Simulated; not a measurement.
Given this structure:

```
Ge Pt
1.0
     5.52614    0.00000    0.00000
     0.00000    5.87942    0.00000
     0.00000    0.00000    2.64934
Ge Pt
4 2
Direct
  0.15767 0.62799 0.00000
  0.84233 0.37201 0.00000
  0.34233 0.12799 0.50000
  0.65767 0.87201 0.50000
  0.00000 0.00000 0.00000
  0.50000 0.50000 0.50000
```

> Characterise the structure given above.

It has the composition Ge2Pt. The structure has Pnnm (No. 58) symmetry and a primitive orthorhombic lattice. Atoms per cell: 6 (4 Ge, 2 Pt). Ge bonds to three Ge and three Pt (2.30 to 2.65 Å to Ge, 2.35 to 2.43 Å to Pt). About every Pt there are six Ge in a distorted octahedral arrangement at 2.35 to 2.43 Å. Some metal-metal contacts may not be counted. The bonds build a three-dimensional framework.

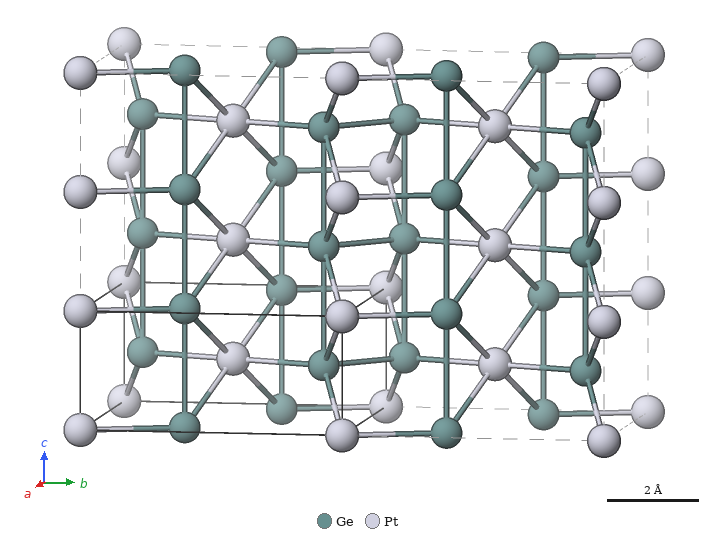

We look at a ball-and-stick model of the crystal slightly off an axis. The structure is repeated 1×2×3 times; solid lines mark one conventional unit cell.

Its origin is a structure as deposited in the Crystallography Open Database. It was relaxed with DFT PBE, scalar-relativistic, plane waves, PAW under a constraint or pressure on the cell, so some stress remains.

At this level of theory the run's own cell isn't at rest (compressed, at 50 GPa), so its distances can differ from those at equilibrium, the more so the softer the solid.

Time and hardware: the run behind this (6 atoms in its input) took 1.8 min (wall time) on one thread of Intel Xeon 6975P-C (Granite Rapids), with a peak memory of 0.81 GiB. Command: `dft run input.yaml --threads 1 --pin off --max-ram 2560MiB --backend cpu --events-out ev --progress --plain --runs-dir out`. The host was shared with other jobs. The program was a development build.
